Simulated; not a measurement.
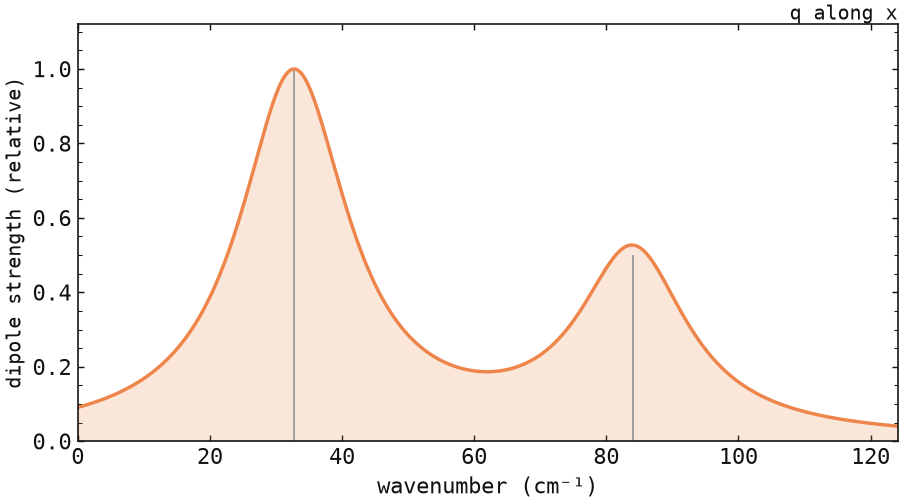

The picture above shows the polar optical modes, transverse and longitudinal, approaching the zone centre along x. Lines are broadened by Lorentzians of 20 cm⁻¹ full width; the spectrum is scaled to its strongest line.

Computed with an electronic-structure code: optical phonons of an insulator on the approach to the zone centre along x, y and z with the field of polar modes, imaginary frequencies are negative; plane waves with PAW datasets. Level: PBE with D3(BJ), no spin polarisation.

### For which of these solids was it computed?
A. TlI, Pm-3m (No. 221), 36.9 Å³/atom
B. PbF₂, Fm-3m (No. 225), 17.3 Å³/atom
C. TlBr, Pm-3m (No. 221), 30.9 Å³/atom

A, TlI: strongest line at 32.7, highest clear line at 84.0 cm⁻¹. The others give: PbF₂, strongest line at 117.8, highest clear line at 323.4 cm⁻¹; TlBr, strongest line at 43.3, highest clear line at 109.8 cm⁻¹.

For TlBr, limits of the calculation: response not fully shown to be converged on the k mesh.

For TlI, limits of the calculation: response not fully shown to be converged on the k mesh.

Timing: 3 timed runs behind this (PBE+D3(BJ) phonon) took 77 to 86 s of wall time each, on one thread of Arm Neoverse N1 (where recorded). Launch command: `dft run input.yaml --threads 1 --pin off --max-ram 1228MiB --backend cpu --events-out ev --progress --plain --runs-dir out`. Some hosts were shared, and the program was a development build.
